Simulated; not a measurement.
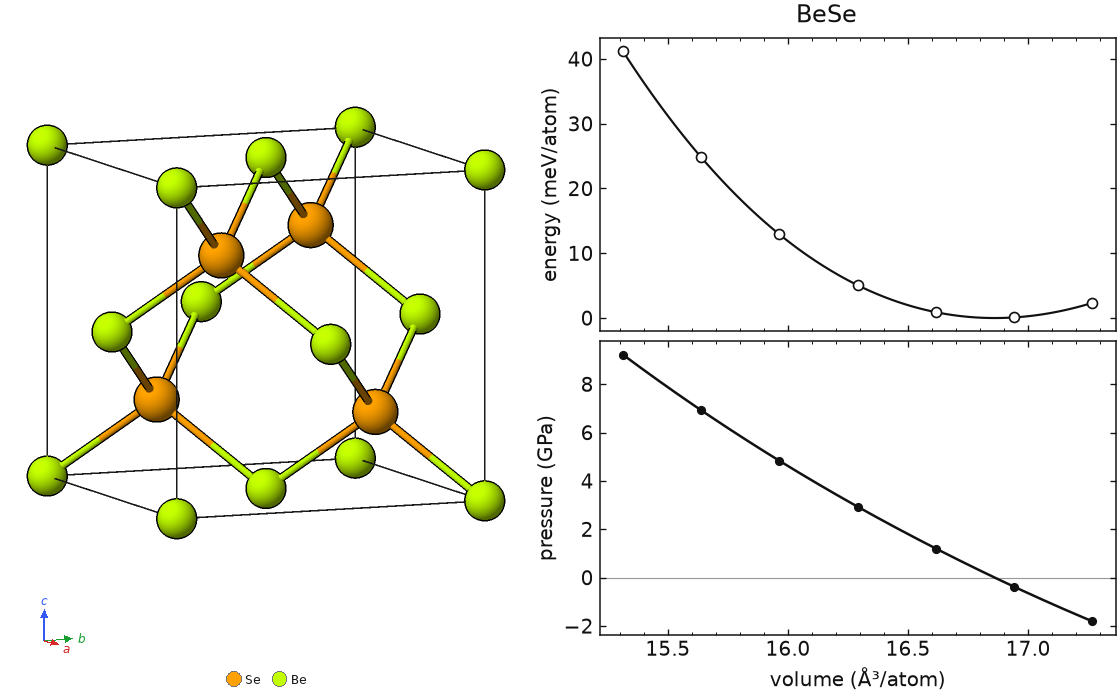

Plotted: energy and pressure against volume for BeSe, space group F-43m (No. 216). The conventional cell is drawn beside the plot.

Structure:
```
Se Be
1.0
     0.00000    2.53500    2.53500
     2.53500    0.00000    2.53500
     2.53500    2.53500    0.00000
Se Be
1 1
Direct
  0.75000 0.75000 0.75000
  0.00000 0.00000 0.00000
```

Computed with an electronic-structure code: all-electron LAPW DFT, no spin polarisation; energies at scaled volumes of the given cell, shape and fractions fixed, counted from the fit's minimum, third-order Birch-Murnaghan fit. Level: PBEsol.

- k mesh: 9×9×9
- occupations: Fermi–Dirac
- smearing width: 0.05 eV
- potentials: all electron LAPW, scalar relativistic
- program settings: basis error eV/atom 0.0005

Give the fitted equation-of-state parameters.

Answer. A third-order Birch–Murnaghan fit gives V0 = 16.86 Å³/atom, B0 = 79.5 GPa and B′ = 3.9.

What does the pressure do across the range?

Answer. It falls from 9.22 GPa at volume 15.31 Å³/atom to −1.81 GPa at 17.27 Å³/atom, and changes sign near 16.86 Å³/atom.

The computed values:

```tsv
volume (Å³/atom)	energy (meV/atom)	pressure (GPa)
15.31	41.17	9.22
15.64	24.80	6.92
15.96	12.90	4.83
16.29	5.06	2.93
16.62	0.90	1.20
16.94	0.10	-0.38
17.27	2.35	-1.81
```

Run time: the PBEsol equation of state behind this (2 atoms in its input) took 29 s of wall time on one thread of Intel Xeon 6975P-C (Granite Rapids). The host was shared with other jobs. The program was a development build.
